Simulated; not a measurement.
A series of calculations on Au

## 1. Relaxation

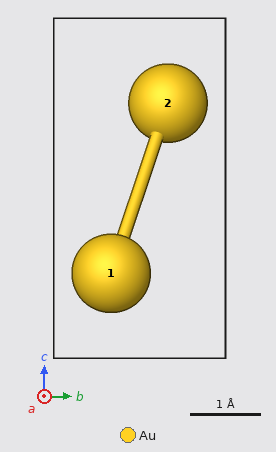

A crystal of Au (set up in Cmcm) (coarse preliminary run), before the relaxation. Style: ball-and-stick. Shown: the cell of the calculation, along the a axis.

All numbers below come from DFT LDA, scalar-relativistic, plane waves, PAW.

The input:
```yaml
crystal:
  lattice:
    - [1.411309965, -2.555933025, 0.0]
    - [1.411309965, 2.555933025, 0.0]
    - [0.0, 0.0, 4.89316961]
  atoms:
    - { symbol: Au, position: [0.66532797, 0.33467203, 0.25] }
    - { symbol: Au, position: [0.33467203, 0.66532797, 0.75] }
basis:
  ecutwfc: 420
kpoints:
  mp_grid: { grid: [8, 8, 4] }
hamiltonian:
  xc: lda
scf:
  occupations: { method: gaussian, width: 0.1 }
output:
  forces: true
  stress: true
  eigenvalues: true
relax:
  adjacent_minimum: "off"
  f_tol: 0.05
  max_steps: 80
  cell: { stress_tol: 0.5 }
```

Run as
```bash
dft run input.yaml --threads 1 --pin off --max-ram 3072MiB --backend cpu --events-out ev --progress --plain --runs-dir out
```

Where does the relaxation end?

Answer. The largest moves relative to the cell, 0.042 Å, are those of Au1 and Au2. Au1 goes along [−1 1 0]. Cell: a = b 2.920 → 2.931 Å (+0.4 %), c 4.893 → 4.673 Å (−4.5 %), γ 122.2° → 124.0°. Volume −5.7 %. Near-neighbour distances that change, for instance: Au1–Au2 2.974 → 2.847 Å, Au1–Au2 (another image) 2.954 → 2.877 Å, Au1–Au1 2.823 → 2.753 Å, Au1–Au1 (another image) 2.920 → 2.931 Å. The space group stays Cmcm (No. 63). The energy falls by 37.6 meV per atom in 5 accepted moves (7 points after the start). Largest force component: 0.016 eV/Å at the start, 0.004 eV/Å at the end. Pressure: −9.19 GPa at the start and −0.05 GPa at the end. The line search rejected the trial step at point 1 of the run, counted from 0. The SCF was repeated once at an unchanged geometry on a basis and grid sized afresh for the cell, which shifted the energy by 0.3 meV per atom at most.

The end point in the same view:

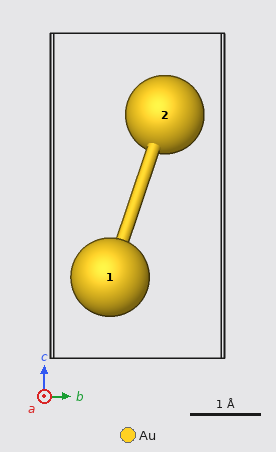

## 2. Relaxation

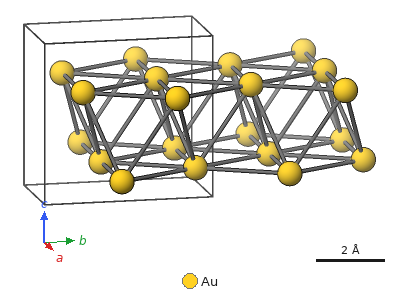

Solid Au (set up in Cmcm), before the relaxation. The picture is a ball-and-stick view of the conventional cell (2 times the calculation's cell), repeated 2 × 2 × 1 with one cell outlined, seen slightly off an axis. Lengths and directions refer to the drawn axes.

Method: DFT PBEsol, scalar-relativistic, plane waves, PAW.

Input
```yaml
crystal:
  lattice:
    - [1.411309965, -2.555933025, 0.0]
    - [1.411309965, 2.555933025, 0.0]
    - [0.0, 0.0, 4.89316961]
  atoms:
    - { symbol: Au, position: [0.66532797, 0.33467203, 0.25] }
    - { symbol: Au, position: [0.33467203, 0.66532797, 0.75] }
basis:
  ecutwfc: 420
kpoints:
  mp_grid: { grid: [16, 16, 10] }
hamiltonian:
  xc: pbesol
scf:
  occupations: { method: gaussian, width: 0.1 }
output:
  forces: true
  stress: true
  eigenvalues: true
relax:
  adjacent_minimum: "off"
  f_tol: 0.005
  max_steps: 80
  cell: { stress_tol: 0.05 }
```

Run as
```bash
dft run input.yaml --threads 1 --pin off --max-ram 2560MiB --backend cpu --events-out ev --progress --plain --runs-dir out
```

Q: Predict the outcome.

A: The largest moves relative to the cell, 0.007 Å, are those of Au1 and Au2. Au2 goes along −b. The drawn cell changes as follows: a 2.823 → 2.820 Å (−0.1 %), b 5.112 → 5.034 Å (−1.5 %), c 4.893 → 4.801 Å (−1.9 %); the volume changes by −3.5 %. Among the contacts that change: Au1–Au2 2.974 → 2.913 Å, Au1–Au2 (another image) 2.954 → 2.916 Å, Au1–Au1 2.920 → 2.885 Å. The space group stays Cmcm (No. 63). The energy falls by 11.5 meV per atom in 3 accepted moves (5 points after the start). Largest force component: 0.0081 eV/Å at the start, 0.0016 eV/Å at the end. Pressure: −5.26 GPa at the start and 0.02 GPa at the end. The line search rejected the trial step at point 1 of the run, counted from 0. At 1 point the geometry stayed and the basis and grid were re-selected for the new cell (energy shift of 0.2 meV per atom at most each time).

History of the run:

```
step  E − E(0), meV/atom  largest force component, eV/Å  pressure, GPa  volume, Å³/atom                      note
   0                0.00                         0.0081          -5.26           17.651                          
   1               49.85                         0.0010          16.85           15.754                  rejected
   2              -11.03                         0.0103          -0.98           17.148                          
   3              -11.67                         0.0028          -0.02           17.042                          
   4              -11.68                         0.0017           0.01           17.038                          
   5              -11.50                         0.0016           0.02           17.038  same geometry, new basis
```

The end point in the same view:

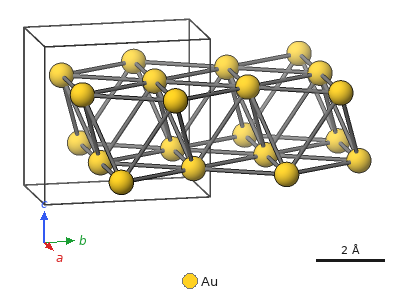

## 3. Scan

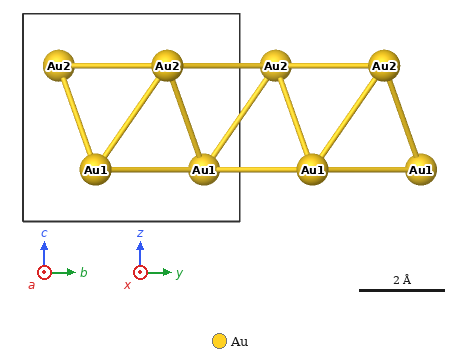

A crystal of Au (Cmcm): the ratio of the cell's length along z to its lengths across, counted as 1 for the reference, is changed at fixed volume (a c/a path), with the atoms kept at their fractional coordinates. x, y and z are the Cartesian axes of the input. The picture shows the reference cell. The picture is a ball-and-stick view of the conventional cell (2 times the calculation's cell), repeated 2 × 2 × 1 with one cell outlined, seen along the a axis. Lengths and directions refer to the drawn axes.

Computed with DFT PBEsol, scalar-relativistic, plane waves, PAW. (plane-wave cutoff 420 eV; k-point mesh 22 × 22 × 12; occupations gaussian; smearing width 0.15 eV; no spin polarisation). Energies (free energies at the smearing named) are counted from the cell as listed in its source, which wasn't relaxed.

```xyz
2
Lattice="1.4113 -2.5559 0.0000 1.4113 2.5559 0.0000 0.0000 0.0000 4.8932" Properties=species:S:1:pos:R:3 pbc="T T T"
Au    1.4113   -0.8451    1.2233
Au    1.4113    0.8451    3.6699
```

Give the energy at each point (the relative ratio: 0.80, 0.85, 0.92, 0.96, 1.00, 1.05, 1.10, 1.20, 1.30).

```
axial ratio over its reference value  ΔE (meV/atom)
                                0.80          104.9
                                0.85           56.1
                                0.92           13.9
                                0.96            2.0
                                1.00            0.0
                                1.05           10.7
                                1.10           34.5
                                1.20          125.3
                                1.30          257.8
```

The lowest computed point lies at the relative ratio 1.00 (0.0 meV/atom). The unrelaxed reference is under a pressure of −5.3 GPa. The distortion keeps the space group Cmcm. At the relative ratio 1.30 the cell of the drawing goes a 2.823 → 2.586 Å, b 5.112 → 4.684 Å, c 4.893 → 5.828 Å.

Wall time of the runs with 2 atoms in the input, where recorded: PBEsol single point (9 runs), 13 to 21 s each on one thread of Intel Xeon 6975P-C (Granite Rapids); LDA cell relaxation, 16 s on one thread of Arm Neoverse V2; PBEsol cell relaxation, 60 s on one thread of AMD EPYC 7R13 (Zen 3). This isn't a like-for-like benchmark. The hosts were shared with other jobs. The program was a development build.
